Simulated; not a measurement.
## CaZn (space group Cmcm, No. 63): the states at the Fermi level

Input file:

```yaml
crystal:
  lattice:
    - [2.10163765, -5.60052336, 0.0]
    - [2.10163765, 5.60052336, 0.0]
    - [0.0, 0.0, 4.45028337]
  atoms:
    - { symbol: Ca, position: [0.14526957, 0.85473043, 0.75] }
    - { symbol: Ca, position: [0.85473043, 0.14526957, 0.25] }
    - { symbol: Zn, position: [0.43912202, 0.56087798, 0.75] }
    - { symbol: Zn, position: [0.56087798, 0.43912202, 0.25] }
basis:
  ecutwfc: 420
kpoints:
  mp_grid: { grid: [10, 10, 10] }
hamiltonian:
  xc: pbe
scf:
  occupations: { method: gaussian, width: 0.05 }
output:
  forces: true
  eigenvalues: true
  eigenstates:
    nscf_kmesh: { grid: [20, 20, 18] }
    top_band: c6
    de_dk: true
    localisation: true
  stress: true
checkpoint:
  write: ck
  compress: false
  write_wavefunctions: false
  write_every: 100000
```

Launched as:

```sh
dft run input.yaml --threads 1 --pin off --max-ram 3072MiB --backend cpu --events-out ev --progress --plain --runs-dir out
```

Theory: DFT PBE, scalar-relativistic, plane waves, PAW; levels and slopes on a dense k mesh at the converged density. No spin polarisation. k mesh for the levels: 20×20×18. The geometry was not relaxed. The cell comes from a database of computed structures, not from a measurement.

### 1. The sheets

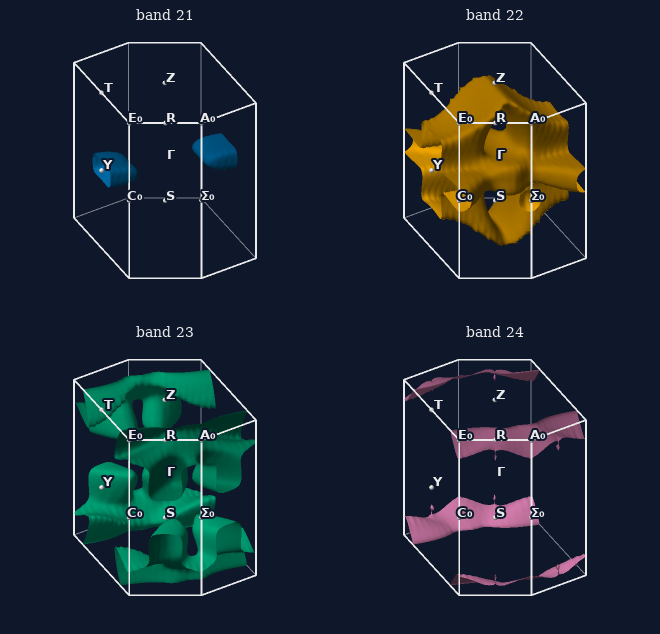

Fermi surface of this crystal. Each panel holds one band. The brighter face of a sheet looks towards empty states.

**Summarise the topology of this Fermi surface.**

Four bands cross the Fermi level; this is a three-dimensional metal.

Band 21: one hole pocket centred at Y (1.3 % of the zone).
Band 22: one open hole tube parallel to Γ–Y.
Band 23: one open electron tube parallel to Γ–Y.
Band 24: one open electron tube parallel to Γ–Y.
A pocket cut by a face of the zone is counted once with the part on the opposite face.

### 2. Speeds

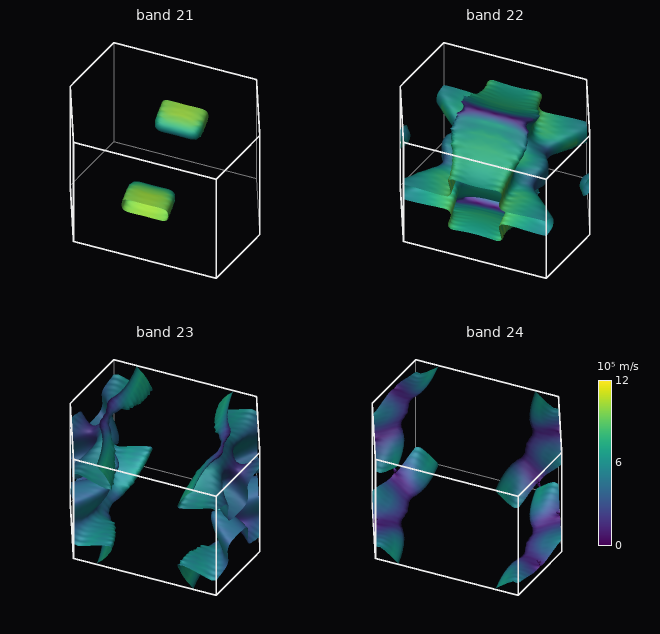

Fermi surface of this crystal, coloured by the Fermi speed.

**How fast are the electrons on each sheet?**

Band 21: 6.3 to 10 × 10⁵ m/s over most of the sheet, 8.5 × 10⁵ m/s on average over states. Band 22: 3.0 to 9.3 × 10⁵ m/s over most of the sheet, 6.2 × 10⁵ m/s on average over states. Band 23: 2.3 to 7.1 × 10⁵ m/s over most of the sheet, 4.3 × 10⁵ m/s on average over states. Band 24: 1.2 to 6.5 × 10⁵ m/s over most of the sheet, 2.8 × 10⁵ m/s on average over states.

### 3. Cuts and bands

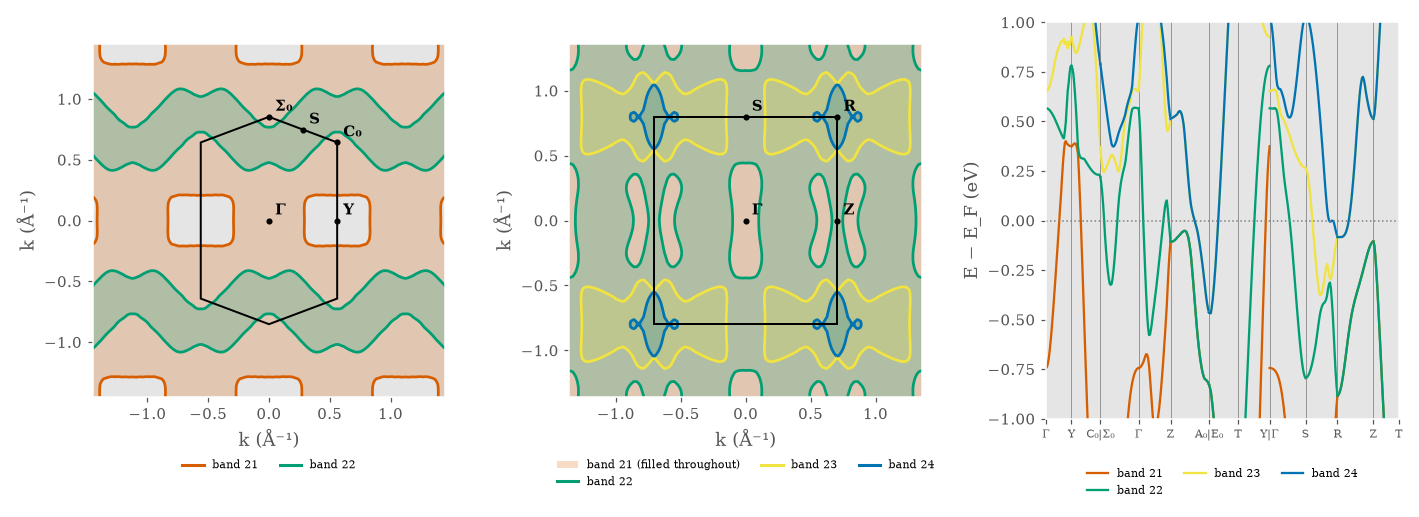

This crystal: cuts through the Fermi surface in the plane through Γ, Y and S and the plane through Γ, Z and S, filled states shaded, and the bands that cross the Fermi level.

**For each band, read its level at the labelled points (eV from the Fermi level).**

```json
{"band": "band 21", "Γ": "−0.74", "Y": "+0.38", "T": "below", "Z": "−0.11", "S": "below", "R": "−0.88"}
{"band": "band 22", "Γ": "+0.57", "Y": "+0.78", "T": "below", "Z": "−0.11", "S": "−0.80", "R": "−0.88"}
{"band": "band 23", "Γ": "+0.65", "Y": "+0.93", "T": "above", "Z": "+0.51", "S": "+0.27", "R": "−0.08"}
{"band": "band 24", "Γ": "above", "Y": "above", "T": "above", "Z": "+0.51", "S": "above", "R": "−0.08"}
```

Negative values are filled states; "above" and "below" lie outside the plotted window.

Necks and pockets thinner than about two mesh steps aren't resolved, so separate pockets may in truth be joined.

Time for the whole run: 120 s on 1 thread of AMD EPYC 7R43 64-Core Processor (Zen 3) (shared host), peak memory 1.6 GiB.
